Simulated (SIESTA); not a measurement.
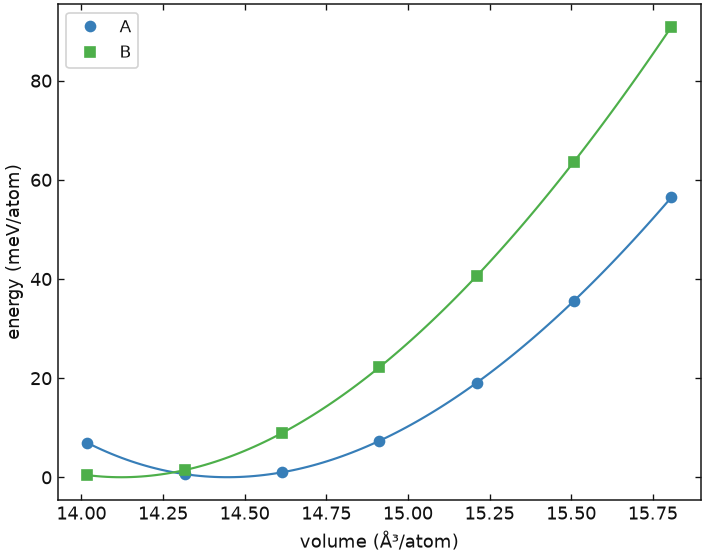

The figure compares two calculations of the energy against volume, each curve from its own zero. The first is for ZrPbO₃, space group Pm-3m (No. 221).

The cell holds 5 atoms.

Computed with SIESTA 5.4.2: DFT in numerical atomic orbitals with pseudopotentials, no spin polarisation; energies at scaled volumes of the given cell, shape and fractions fixed, counted from the fit's minimum, third-order Birch-Murnaghan fit. Level: PBEsol.

k mesh 4×4×4; occupations Fermi–Dirac; smearing width 0.05 eV; potentials PseudoDojo 0.4 standard, converted to PSML, two zetas on semicore shells; program settings basis DZP, mesh cutoff 800 Ry.

In the second, the level changes from PBEsol to LDA.

Which of A and B is the second calculation, and what did the change do?

B. The equilibrium volume falls from 14.45 to 14.12 Å³/atom (−2.3 %) and the bulk modulus rises from 166 to 177 GPa (+6.6 %).

For both, limits of the calculation: mulliken charges of long orbitals; spin-orbit coupling left out, heavy elements.

V0 and the bulk modulus come from third-order Birch–Murnaghan fits.

Wall times with 5 atoms in the input: LDA single point (7 runs), 93 s to 2 min each; PBEsol single point (7 runs), 1.8 to 2.4 min each; LDA equation of state, 12 min; PBEsol equation of state, 14 min. They ran on one thread of Arm Neoverse V2. This isn't a like-for-like benchmark. The hosts were shared with other jobs, which can slow a run.
